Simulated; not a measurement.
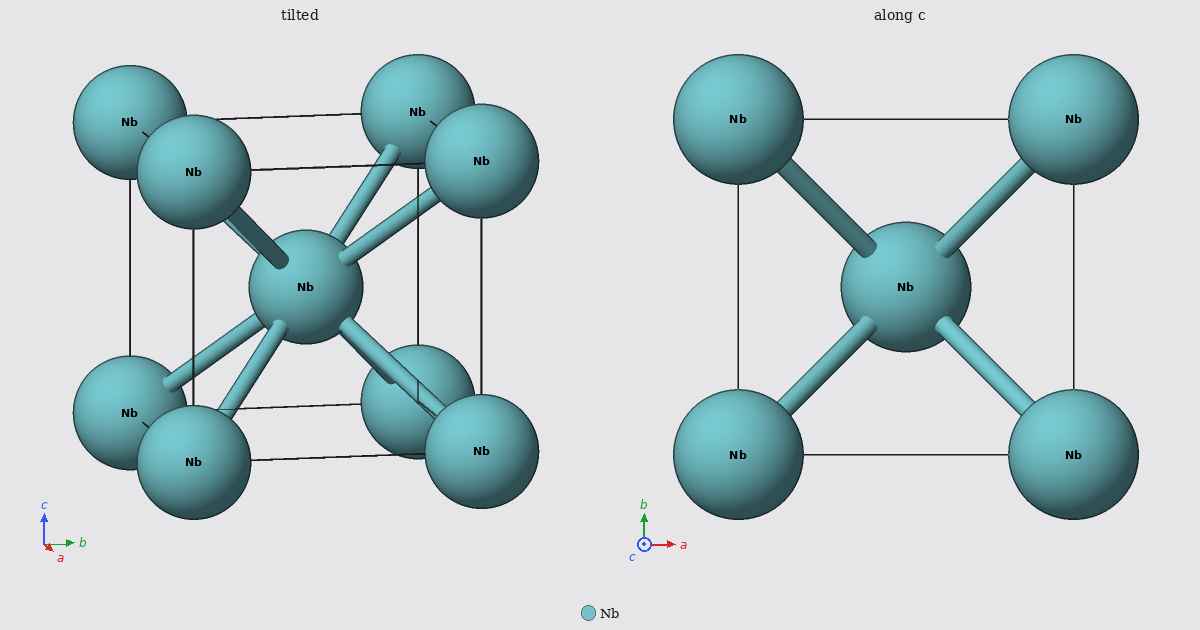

Crystal structure, ball-and-stick style, seen slightly off an axis and along the c axis. The outline marks the conventional unit cell.

Nb, body-centred cubic (W type), space group Im-3m (No. 229), a = 3.311 Å, b = 3.311 Å, c = 3.311 Å, α = 90.00°, β = 90.00°, γ = 90.00°. It derives from a structure as deposited in the Crystallography Open Database. Earlier steps of the study, as a rule a relaxation of our own, may have changed the cell and positions, so they can lie some per cent off the listed ones. An electronic-structure calculation with the program was run on it.

This one geometry was computed with an electronic-structure code (DFT, plane waves, PAW) at four levels of theory: PBE with spin-orbit coupling, r2SCAN, PBE and PBEsol.

Q: Which level gives the highest pressure at this volume, and what does that say about its equilibrium volume?

A: Highest: PBE with spin-orbit coupling (0.0 GPa) and PBE (0.0 GPa), which points to the largest equilibrium volume. Lowest, with the smallest volume: PBEsol (-6.0 GPa). Levels within 0.5 GPa of each other can't be told apart.

Q: How does the band gap change with the level of theory?

A: All levels give a metal.

Q: Collect the results in a table.

A:
| level | cutoff (eV) | k-mesh of the run's cell | gap (eV) | pressure (GPa) |
| --- | --- | --- | --- | --- |
| PBE with spin-orbit coupling | 420 | 18×18×18 | metal | 0.0 |
| r2SCAN | 500 | 18×18×18 | metal | -1.0 |
| PBE | 420 | 18×18×18 | metal | 0.0 |
| PBEsol | 420 | 18×18×18 | metal | -6.0 |

Gaps are taken on the k-mesh, the band path or extra points of each run.

Wall times: PBE single point, 7.7 s; PBEsol single point, 10 s; PBE single point with spin-orbit coupling, 18 s; r2SCAN single point, 18 s. They ran on one thread of Arm Neoverse V2 or Intel Xeon 6975P-C (Granite Rapids). Launch command: `dft run input.yaml --threads 1 --pin off --max-ram 2560MiB --backend cpu --events-out ev --progress --plain --runs-dir out`. The times give a sense of scale, and aren't a controlled comparison. The hosts were shared, and the program was a development build.
